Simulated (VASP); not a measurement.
## TiO2: 7 runs along one coordinate

System: TiO2 (P4₂/mnm, 6 atoms in the cell).
Method: Kohn-Sham DFT of a periodic cell, PBEsol, VASP PAW PBE potentials, recommended, no spin polarisation (VASP 6.6.1).

The 7 runs differ only in the geometry, by an even scaling of the cell at fixed fractional positions. The structure derives from a Materials Project entry.

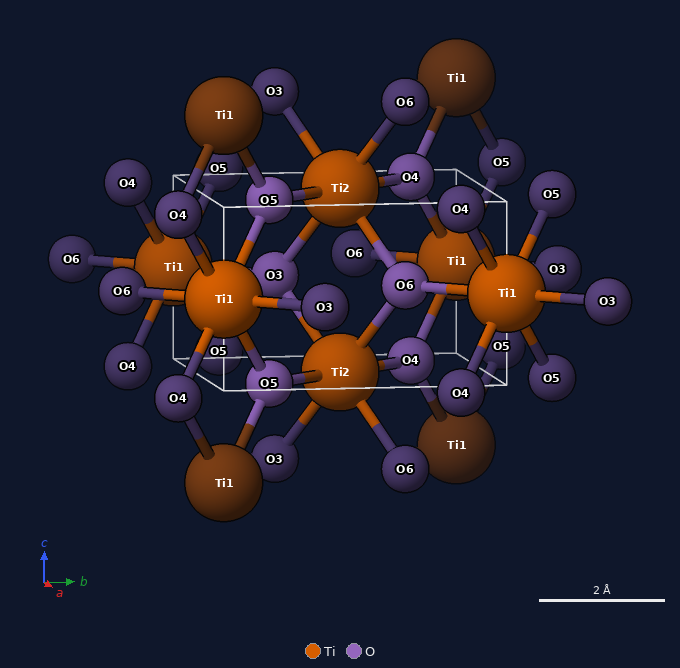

Figure 1. The structure of run 4 (ball-and-stick view of the cell of the calculation, seen slightly off an axis; neighbours outside the cell are drawn fainter; atoms are numbered from 1 in the order of the input).

## INCAR of run 4
```
SYSTEM = TiO2
ALGO = Normal
EDIFF = 1E-7
ENCUT = 520
GGA = PS
ISIF = 2
ISMEAR = -1
KPAR = 2
LASPH = .TRUE.
LCHARG = .FALSE.
LREAL = .FALSE.
LWAVE = .FALSE.
NBANDS = 33
NELM = 80
PREC = Accurate
SIGMA = 0.05
```

## KPOINTS of run 4
```
k-points
0
G
  6 6 9
  0 0 0
```

## POSCAR of run 4
```
TiO2
1.0
    4.5998373239      0.0000000000      0.0000000000
    0.0000000000      4.5998373239      0.0000000000
    0.0000000000      0.0000000000      2.9592135600
Ti O
2 4
Direct
    0.0000000000      0.0000000000      0.5000000000
    0.5000000000      0.5000000000      0.0000000000
    0.3043213200      0.3043213200      0.5000000000
    0.1956786800      0.8043213200      0.0000000000
    0.8043213200      0.1956786800      0.0000000000
    0.6956786800      0.6956786800      0.5000000000
```

Command:
```bash
cat potpaw_PBE.64/Ti_sv/POTCAR potpaw_PBE.64/O/POTCAR > POTCAR
mpirun -np 2 vasp_std > vasp.out
```

Lattice vectors (Å) and fractional positions of run 4:
```
   4.599837    0.000000    0.000000
   0.000000    4.599837    0.000000
   0.000000    0.000000    2.959214
Ti  0.000000  0.000000  0.500000
Ti  0.500000  0.500000  0.000000
O   0.304321  0.304321  0.500000
O   0.195679  0.804321  0.000000
O   0.804321  0.195679  0.000000
O   0.695679  0.695679  0.500000
```

Run 5 differs from it as follows:
```diff
-    4.5998373239      0.0000000000      0.0000000000
-    0.0000000000      4.5998373239      0.0000000000
-    0.0000000000      0.0000000000      2.9592135600
+    4.6303007105      0.0000000000      0.0000000000
+    0.0000000000      4.6303007105      0.0000000000
+    0.0000000000      0.0000000000      2.9788115719
```

## Results, with one run withheld

| run | volume per atom (Å³) | free energy per atom, from the lowest run given (meV) | pressure (GPa) | gap on the mesh (eV) |
| --- | --- | --- | --- | --- |
| 1 | 9.809 | 23.53 | 14.51 | 1.95 |
| 2 | 10.018 | 8.33 | 8.35 | 1.90 |
| 3 | 10.227 | 0.75 | 2.83 | 1.85 |
| 4 | 10.435 | 0.00 | −2.14 | 1.80 |
| 5 | 10.644 | ? | ? | ? |
| 6 | 10.853 | 16.36 | −10.62 | 1.71 |
| 7 | 11.062 | 32.25 | −14.22 | 1.67 |

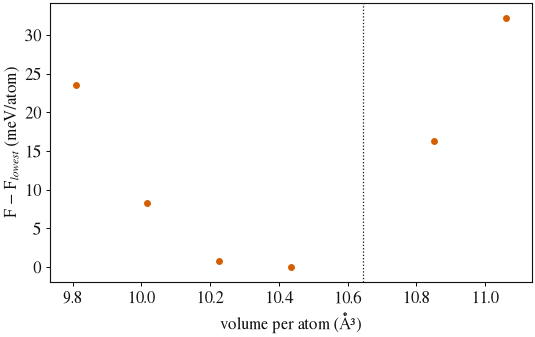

Figure 2. Free energy per atom of the runs given; the dotted line marks run 5.

Fit the runs given and predict run 5.

A cubic polynomial in V^(−2/3) (the Birch–Murnaghan form), fitted to the 6 runs given, misses them by at most 0.01 meV per atom. With x = V^(−2/3) − 0.21008 Å⁻², it reads F = −0.39096 − 338.95 x + 3.9917e+05 x² + 3.0488e+05 x³ (meV per atom). At run 5 it gives 5.41 meV per atom, and the run itself gives 5.41. The slope of the fit gives a pressure −dF/dV of −6.34 GPa there, and the run prints −6.61 GPa. The two needn't agree exactly: the fit is approximate, and the printed stress carries an error of its own. The fit has its minimum at 10.354 Å³ per atom, where V d²F/dV² gives 244 GPa. Cell shape and fractional positions are held, so this is the stiffness under even scaling; the relaxed bulk modulus wasn't computed. The gap on the mesh goes, without turning, from 1.95 eV in run 1 to 1.67 eV in run 7; run 5 has 1.76 eV. These are gaps of this functional on this mesh, which can miss the band edges; they aren't the measured gap.

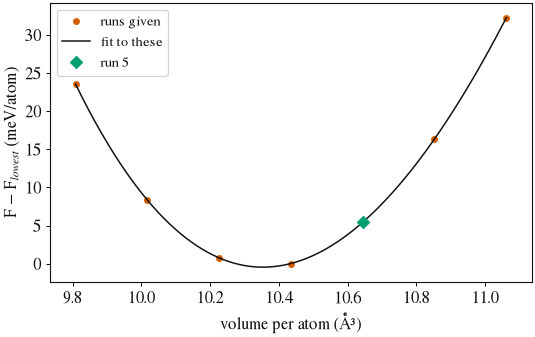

Figure 3. The fit and the withheld run.

## OSZICAR and lines of OUTCAR (run 5)
```
N       E                     dE             d eps       ncg     rms          rms(c)
DAV:   1     0.655288426044E+03    0.65529E+03   -0.24221E+04  3300   0.172E+03
DAV:   2     0.278572540070E+02   -0.62743E+03   -0.58348E+03  3557   0.519E+02
DAV:   3    -0.667965217015E+02   -0.94654E+02   -0.92885E+02  4525   0.189E+02
DAV:   4    -0.725860909820E+02   -0.57896E+01   -0.57773E+01  4850   0.439E+01
DAV:   5    -0.728434028022E+02   -0.25731E+00   -0.25728E+00  4307   0.729E+00    0.305E+01
DAV:   6    -0.565868753163E+02    0.16257E+02   -0.72205E+01  4369   0.864E+01    0.113E+01
DAV:   7    -0.564103863476E+02    0.17649E+00   -0.13286E+01  4183   0.323E+01    0.898E+00
DAV:   8    -0.561938064598E+02    0.21658E+00   -0.56699E-01  4161   0.640E+00    0.633E+00
DAV:   9    -0.561558355989E+02    0.37971E-01   -0.94798E-01  4359   0.112E+01    0.284E+00
DAV:  10    -0.560806190475E+02    0.75217E-01   -0.50653E-01  4200   0.693E+00    0.116E+00
DAV:  11    -0.560634299269E+02    0.17189E-01   -0.51790E-02  4438   0.152E+00    0.374E-01
DAV:  12    -0.560635993949E+02   -0.16947E-03   -0.50082E-03  3703   0.744E-01    0.200E-01
DAV:  13    -0.560629888582E+02    0.61054E-03   -0.13687E-03  4430   0.361E-01    0.396E-02
DAV:  14    -0.560629708965E+02    0.17962E-04   -0.11585E-04  4525   0.101E-01    0.309E-02
DAV:  15    -0.560629604550E+02    0.10441E-04   -0.62718E-05  4684   0.611E-02    0.620E-03
DAV:  16    -0.560629604390E+02    0.16051E-07   -0.75785E-06  3932   0.181E-02    0.471E-03
DAV:  17    -0.560629603265E+02    0.11249E-06   -0.66423E-07  4261   0.915E-03    0.140E-03
DAV:  18    -0.560629602998E+02    0.26655E-07   -0.58445E-08  2196   0.184E-03
   1 F= -.56062960E+02 E0= -.56062960E+02  d E =-.126081E-08
[... from OUTCAR:]
  free energy    TOTEN  =       -56.06296030 eV
  energy without entropy =      -56.06296030  energy(sigma->0) =      -56.06296030
 E-fermi :   5.3626     XC(G=0): -11.5815     alpha+bet :-13.4873
  free  energy   TOTEN  =       -56.0629602998 eV
  energy  without entropy=      -56.0629602986  energy(sigma->0) =      -56.06296030
```

Wall-clock times with 6 atoms in the input: PBEsol single point, 56 s; PBEsol equation of state (6 runs), 52 to 61 s each. They ran on 2 MPI ranks of Intel Xeon Platinum 8259CL (Skylake/Cascade Lake). The times give a sense of scale, and aren't a controlled comparison. The hosts were shared with other jobs.
